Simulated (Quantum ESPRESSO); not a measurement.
## Electronic-structure run, with input and output: Se (part 2 of 2)

Continued. System: Se (P3₁21, 3 atoms in the cell). Method: Kohn-Sham DFT of a periodic cell, r2SCAN, SG15 PBE 1.2, no spin polarisation (Quantum ESPRESSO 7.5); cutoff 952.4 eV, 5×5×4 k-mesh, fermi-dirac of 0.05 eV. The structure derives from an entry of the Crystallography Open Database.

Geometry of the input (Å; fractional positions):
```
4.3662  0.0000  0.0000
-2.1831  3.7812  0.0000
0.0000  0.0000  4.9536
Se 0.7746  0.7746  0.0000
Se -0.0000  0.2254  0.6667
Se 0.2254  0.0000  0.3333
```

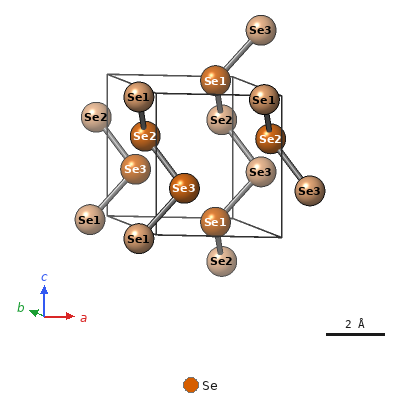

**Figure 1.** The structure as given in the input (ball-and-stick view of the cell of the calculation, seen slightly off an axis; neighbours outside the cell are drawn fainter; atoms are numbered from 1 in the order of the input).

### Output, continued
```
          k = 0.0000 0.0000 0.0000 (  5437 PWs)   bands (ev):

   -11.9867  -7.6416  -7.6415   0.6158   0.6159   0.7161   2.4492   2.4493
     4.1449   6.7022   6.7022   6.9844  11.2984  11.5134  11.5135

          k = 0.0000 0.0000 0.2137 (  5413 PWs)   bands (ev):

   -11.6755  -9.3570  -6.0177  -0.0374   0.8648   0.9629   2.5689   2.9360
     3.7164   6.2723   6.3068   6.5175  11.8099  12.2565  12.3778

          k = 0.0000 0.0000-0.4273 (  5364 PWs)   bands (ev):

   -10.7683 -10.7683  -5.2525  -0.4853   1.0775   1.0775   2.9958   2.9958
     3.3962   6.0195   6.0196   6.0402  11.3782  12.3288  12.3288

          k = 0.0000 0.2239 0.0000 (  5455 PWs)   bands (ev):

   -11.8342  -7.7874  -7.6273  -0.2384   0.1982   0.8920   2.4933   2.8897
     3.8602   6.6529   6.7493   7.3883  11.1687  11.2037  12.7278

          k = 0.0000 0.2239 0.2137 (  5450 PWs)   bands (ev):

   -11.5293  -9.3043  -6.2646  -0.4313   0.0101   1.0454   2.6855   3.1102
     3.8276   6.3550   6.5482   7.1189  10.9140  12.2842  12.6163

          k = 0.0000 0.2239-0.4273 (  5436 PWs)   bands (ev):

   -10.6697 -10.6278  -5.6458  -0.7909   0.5806   0.7087   2.8937   3.2271
     3.4121   6.3031   6.5430   7.0726  11.5824  11.7184  12.9609

          k = 0.0000 0.2239-0.2137 (  5450 PWs)   bands (ev):

   -11.5311  -9.2933  -6.2958  -0.3675   0.1951   1.1139   2.4112   2.8034
     3.6677   6.5532   6.9331   7.2703  11.4324  12.0102  12.4352

          k = 0.0000 0.4478 0.0000 (  5467 PWs)   bands (ev):

   -11.5463  -8.0970  -7.6029  -0.7106  -0.2276   0.9254   1.8882   2.7550
     3.5757   6.7529   7.1055   8.6601  10.3683  12.2518  14.2488

          k = 0.0000 0.4478 0.2137 (  5461 PWs)   bands (ev):

   -11.2561  -9.2285  -6.6986  -1.0080  -0.4786   0.7740   2.6120   2.8668
     4.0384   6.5212   7.2209   7.8885  10.8440  12.9858  13.9815

          k = 0.0000 0.4478-0.4273 (  5448 PWs)   bands (ev):

   -10.4992 -10.3632  -6.2704  -1.4221   0.0478   0.2649   2.6688   3.1866
     4.3681   6.5036   7.3946   7.7805  11.3010  12.8217  13.6410

          k = 0.0000 0.4478-0.2137 (  5461 PWs)   bands (ev):

   -11.2604  -9.2033  -6.7534  -0.8139  -0.4452   0.8724   2.2719   2.7171
     3.7329   6.7119   7.4474   8.5241  11.2123  12.6711  13.4546

          k = 0.1939 0.1120 0.0000 (  5455 PWs)   bands (ev):

   -11.8342  -7.7874  -7.6273  -0.2384   0.1982   0.8920   2.4933   2.8897
     3.8602   6.6529   6.7493   7.3883  11.1687  11.2037  12.7278

          k = 0.1939 0.1120 0.2137 (  5450 PWs)   bands (ev):

   -11.5311  -9.2933  -6.2958  -0.3675   0.1951   1.1139   2.4112   2.8034
     3.6677   6.5532   6.9331   7.2703  11.4324  12.0102  12.4351

          k = 0.1939 0.1120-0.4273 (  5436 PWs)   bands (ev):

   -10.6697 -10.6278  -5.6458  -0.7909   0.5806   0.7087   2.8937   3.2271
     3.4121   6.3031   6.5430   7.0726  11.5824  11.7184  12.9609

          k = 0.1939 0.1120-0.2137 (  5450 PWs)   bands (ev):

   -11.5293  -9.3043  -6.2646  -0.4313   0.0101   1.0454   2.6855   3.1102
     3.8276   6.3550   6.5482   7.1189  10.9140  12.2843  12.6165

          k = 0.1939 0.3359 0.0000 (  5477 PWs)   bands (ev):

   -11.6079  -7.9587  -7.6828  -0.5489  -0.3448   1.1052   2.1680   2.6529
     3.3408   7.0517   7.4183   7.9594  10.7791  11.5994  13.5502

          k = 0.1939 0.3359 0.2137 (  5450 PWs)   bands (ev):

   -11.3158  -9.2275  -6.6369  -0.8200  -0.4118   0.9525   2.0852   3.0736
     4.0645   6.5817   7.3200   7.8809  11.1841  11.9661  13.3824

          k = 0.1939 0.3359-0.4273 (  5462 PWs)   bands (ev):

   -10.5157 -10.4379  -6.1356  -1.1913  -0.0402   0.0956   3.3112   3.5746
     3.6645   6.3181   7.2381   7.7140  11.2754  12.3782  13.3318

          k = 0.1939 0.3359-0.2137 (  5450 PWs)   bands (ev):

   -11.3158  -9.2275  -6.6369  -0.8200  -0.4118   0.9525   2.0852   3.0736
     4.0645   6.5817   7.3200   7.8809  11.1841  11.9661  13.3824

          k = 0.1939 0.5598 0.0000 (  5461 PWs)   bands (ev):

   -11.4480  -8.0668  -7.7536  -0.6601  -0.4645   1.3535   1.6364   2.2835
     3.0843   7.3141   7.8506   8.6907  10.7714  12.3378  13.6194

          k = 0.1939 0.5598 0.2137 (  5487 PWs)   bands (ev):

   -11.1653  -9.1878  -6.8663  -0.9706  -0.7495   0.7215   2.1108   3.0736
     4.0159   6.8246   7.7458   8.2225  11.2495  12.5140  13.4717

          k = 0.1939 0.5598-0.4273 (  5478 PWs)   bands (ev):

   -10.4046 -10.3153  -6.4290  -1.4376  -0.3848  -0.2997   3.4427   3.6297
     4.5795   6.1146   7.5013   7.6814  11.4500  13.0018  13.9263

          k = 0.1939 0.5598-0.2137 (  5487 PWs)   bands (ev):

   -11.1653  -9.1878  -6.8663  -0.9706  -0.7495   0.7215   2.1108   3.0736
     4.0159   6.8246   7.7458   8.2225  11.2495  12.5140  13.4717

          k = 0.1939-0.3359 0.0000 (  5477 PWs)   bands (ev):

   -11.6079  -7.9587  -7.6828  -0.5489  -0.3449   1.1051   2.1681   2.6529
     3.3408   7.0518   7.4184   7.9594  10.7791  11.5994  13.5502

          k = 0.1939-0.3359 0.2137 (  5450 PWs)   bands (ev):

   -11.3158  -9.2275  -6.6369  -0.8200  -0.4118   0.9525   2.0852   3.0737
     4.0645   6.5817   7.3200   7.8809  11.1841  11.9661  13.3824

          k = 0.1939-0.3359-0.4273 (  5462 PWs)   bands (ev):

   -10.5158 -10.4379  -6.1356  -1.1914  -0.0402   0.0956   3.3112   3.5746
     3.6645   6.3181   7.2381   7.7139  11.2754  12.3782  13.3318

          k = 0.1939-0.3359-0.2137 (  5450 PWs)   bands (ev):

   -11.3158  -9.2275  -6.6369  -0.8200  -0.4118   0.9525   2.0852   3.0737
     4.0645   6.5817   7.3201   7.8808  11.1841  11.9661  13.3824

          k = 0.1939-0.1120 0.0000 (  5455 PWs)   bands (ev):

   -11.8342  -7.7874  -7.6273  -0.2384   0.1982   0.8920   2.4933   2.8897
     3.8602   6.6529   6.7493   7.3882  11.1688  11.2037  12.7278

          k = 0.1939-0.1120 0.2137 (  5450 PWs)   bands (ev):

   -11.5293  -9.3043  -6.2646  -0.4313   0.0101   1.0454   2.6855   3.1103
     3.8275   6.3550   6.5482   7.1189  10.9140  12.2842  12.6164

          k = 0.1939-0.1120-0.4273 (  5436 PWs)   bands (ev):

   -10.6697 -10.6278  -5.6458  -0.7909   0.5807   0.7087   2.8937   3.2271
     3.4121   6.3031   6.5430   7.0725  11.5825  11.7184  12.9609

          k = 0.1939-0.1120-0.2137 (  5450 PWs)   bands (ev):

   -11.5311  -9.2933  -6.2959  -0.3675   0.1951   1.1139   2.4112   2.8034
     3.6677   6.5532   6.9332   7.2703  11.4324  12.0102  12.4352

          k = 0.3878 0.2239 0.0000 (  5467 PWs)   bands (ev):

   -11.5463  -8.0970  -7.6029  -0.7106  -0.2276   0.9254   1.8882   2.7550
     3.5757   6.7529   7.1055   8.6601  10.3683  12.2518  14.2488

          k = 0.3878 0.2239 0.2137 (  5461 PWs)   bands (ev):

   -11.2604  -9.2033  -6.7534  -0.8139  -0.4452   0.8724   2.2719   2.7171
     3.7329   6.7119   7.4474   8.5241  11.2123  12.6711  13.4546

          k = 0.3878 0.2239-0.4273 (  5448 PWs)   bands (ev):

   -10.4992 -10.3633  -6.2704  -1.4221   0.0478   0.2649   2.6688   3.1866
     4.3681   6.5036   7.3946   7.7805  11.3010  12.8217  13.6410

          k = 0.3878 0.2239-0.2137 (  5461 PWs)   bands (ev):

   -11.2561  -9.2285  -6.6986  -1.0080  -0.4786   0.7740   2.6120   2.8668
     4.0384   6.5212   7.2209   7.8885  10.8440  12.9858  13.9815

          k = 0.3878 0.4478 0.0000 (  5461 PWs)   bands (ev):

   -11.4480  -8.0668  -7.7536  -0.6601  -0.4645   1.3535   1.6364   2.2835
     3.0843   7.3141   7.8506   8.6907  10.7714  12.3378  13.6194

          k = 0.3878 0.4478 0.2137 (  5487 PWs)   bands (ev):

   -11.1653  -9.1878  -6.8663  -0.9706  -0.7495   0.7215   2.1108   3.0736
     4.0159   6.8246   7.7458   8.2225  11.2495  12.5140  13.4717

          k = 0.3878 0.4478-0.4273 (  5478 PWs)   bands (ev):

   -10.4046 -10.3153  -6.4290  -1.4376  -0.3848  -0.2997   3.4427   3.6297
     4.5795   6.1146   7.5013   7.6814  11.4500  13.0018  13.9267

          k = 0.3878 0.4478-0.2137 (  5487 PWs)   bands (ev):

   -11.1653  -9.1878  -6.8663  -0.9706  -0.7495   0.7215   2.1108   3.0736
     4.0159   6.8246   7.7458   8.2225  11.2495  12.5140  13.4717

          k = 0.3878 0.6718 0.0000 (  5461 PWs)   bands (ev):

   -11.4480  -8.0668  -7.7536  -0.6601  -0.4645   1.3535   1.6364   2.2835
     3.0843   7.3141   7.8507   8.6906  10.7714  12.3378  13.6194

          k = 0.3878 0.6718 0.2137 (  5487 PWs)   bands (ev):

   -11.1653  -9.1878  -6.8663  -0.9706  -0.7495   0.7215   2.1108   3.0736
     4.0159   6.8246   7.7458   8.2224  11.2495  12.5140  13.4717

          k = 0.3878 0.6718-0.4273 (  5478 PWs)   bands (ev):

   -10.4046 -10.3153  -6.4290  -1.4376  -0.3848  -0.2998   3.4427   3.6297
     4.5795   6.1146   7.5014   7.6814  11.4500  13.0018  13.9262

          k = 0.3878 0.6718-0.2137 (  5487 PWs)   bands (ev):

   -11.1653  -9.1878  -6.8663  -0.9706  -0.7495   0.7215   2.1108   3.0736
     4.0159   6.8246   7.7458   8.2224  11.2495  12.5140  13.4717

          k = 0.3878-0.2239 0.0000 (  5467 PWs)   bands (ev):

   -11.5463  -8.0970  -7.6029  -0.7106  -0.2277   0.9254   1.8882   2.7550
     3.5757   6.7529   7.1056   8.6600  10.3683  12.2519  14.2488

          k = 0.3878-0.2239 0.2137 (  5461 PWs)   bands (ev):

   -11.2561  -9.2285  -6.6986  -1.0080  -0.4786   0.7740   2.6120   2.8669
     4.0384   6.5212   7.2209   7.8885  10.8440  12.9858  13.9815

          k = 0.3878-0.2239-0.4273 (  5448 PWs)   bands (ev):

   -10.4992 -10.3632  -6.2704  -1.4221   0.0479   0.2649   2.6688   3.1867
     4.3681   6.5036   7.3947   7.7804  11.3011  12.8217  13.6410

          k = 0.3878-0.2239-0.2137 (  5461 PWs)   bands (ev):

   -11.2604  -9.2033  -6.7534  -0.8139  -0.4452   0.8724   2.2719   2.7171
     3.7329   6.7119   7.4474   8.5241  11.2123  12.6712  13.4546

          k = 0.3878 0.0000 0.0000 (  5477 PWs)   bands (ev):

   -11.6079  -7.9587  -7.6828  -0.5489  -0.3449   1.1051   2.1681   2.6529
     3.3408   7.0518   7.4184   7.9594  10.7791  11.5994  13.5502

          k = 0.3878 0.0000 0.2137 (  5450 PWs)   bands (ev):

   -11.3158  -9.2275  -6.6369  -0.8200  -0.4118   0.9525   2.0852   3.0736
     4.0645   6.5817   7.3200   7.8809  11.1841  11.9661  13.3824

          k = 0.3878 0.0000-0.4273 (  5462 PWs)   bands (ev):

   -10.5158 -10.4379  -6.1356  -1.1914  -0.0402   0.0956   3.3112   3.5746
     3.6645   6.3181   7.2381   7.7139  11.2754  12.3782  13.3318

          k = 0.3878 0.0000-0.2137 (  5450 PWs)   bands (ev):

   -11.3158  -9.2275  -6.6369  -0.8200  -0.4118   0.9525   2.0852   3.0736
     4.0645   6.5817   7.3201   7.8808  11.1841  11.9661  13.3824

     the Fermi energy is     5.3125 ev

!    total energy              =     -56.73847088 Ry
     estimated scf accuracy    <          6.5E-09 Ry
     smearing contrib. (-TS)   =      -0.00000001 Ry
     internal energy E=F+TS    =     -56.73847087 Ry

     The total energy is F=E-TS. E is the sum of the following terms:
     one-electron contribution =       0.19941812 Ry
     hartree contribution      =       6.86121581 Ry
     xc contribution           =     -12.31081020 Ry
     ewald contribution        =     -51.48829460 Ry

     convergence has been achieved in   8 iterations

     Forces acting on atoms (cartesian axes, Ry/au):

     atom    1 type  1   force =    -0.00445582   -0.00771736   -0.00000021
     atom    2 type  1   force =    -0.00443525    0.00770513    0.00002611
     atom    3 type  1   force =     0.00889107    0.00001223   -0.00002591

     Total force =     0.015411     Total SCF correction =     0.000035

     Computing stress (Cartesian axis) and pressure

          total   stress  (Ry/bohr**3)                   (kbar)     P=       19.26
   0.00009996  -0.00000001  -0.00000004           14.70       -0.00       -0.01
  -0.00000001   0.00009995   0.00000002           -0.00       14.70        0.00
  -0.00000004   0.00000002   0.00019277           -0.01        0.00       28.36

=------------------------------------------------------------------------------=
   JOB DONE.
=------------------------------------------------------------------------------=
```

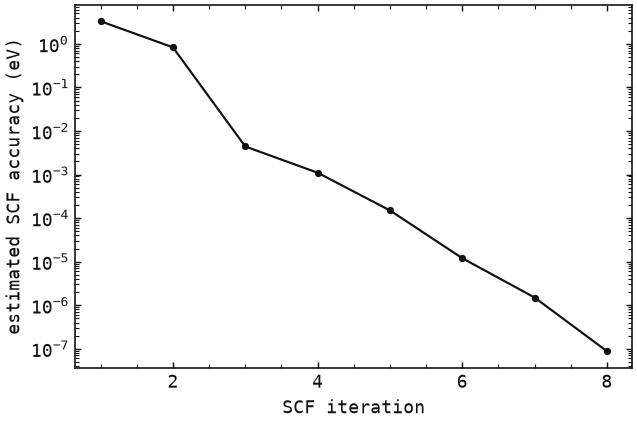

**Figure 2.** Convergence of the self-consistent field: estimated SCF accuracy against the iteration. The field takes 8 iterations in all.

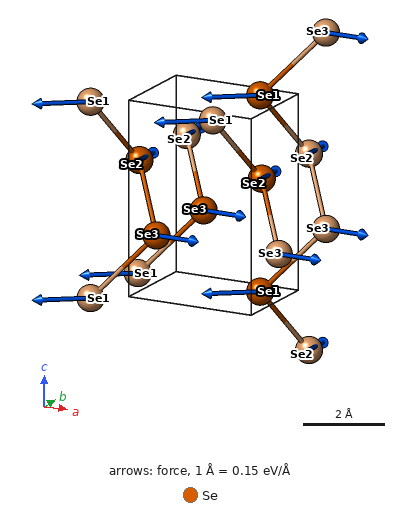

**Figure 3.** Forces on the atoms as blue arrows (ball-and-stick view of the cell of the calculation, seen slightly off an axis; neighbours outside the cell are drawn fainter; atoms are numbered from 1 in the order of the input). The largest act on all 3 Se atoms (0.23 eV/Å). The geometry is not a stationary point of this energy.

Time and hardware: the r2SCAN band structure behind this (3 atoms in its input) took 3.3 min (wall time) on 2 MPI ranks of Arm Neoverse V1. The host was shared with other jobs, which can slow a run.
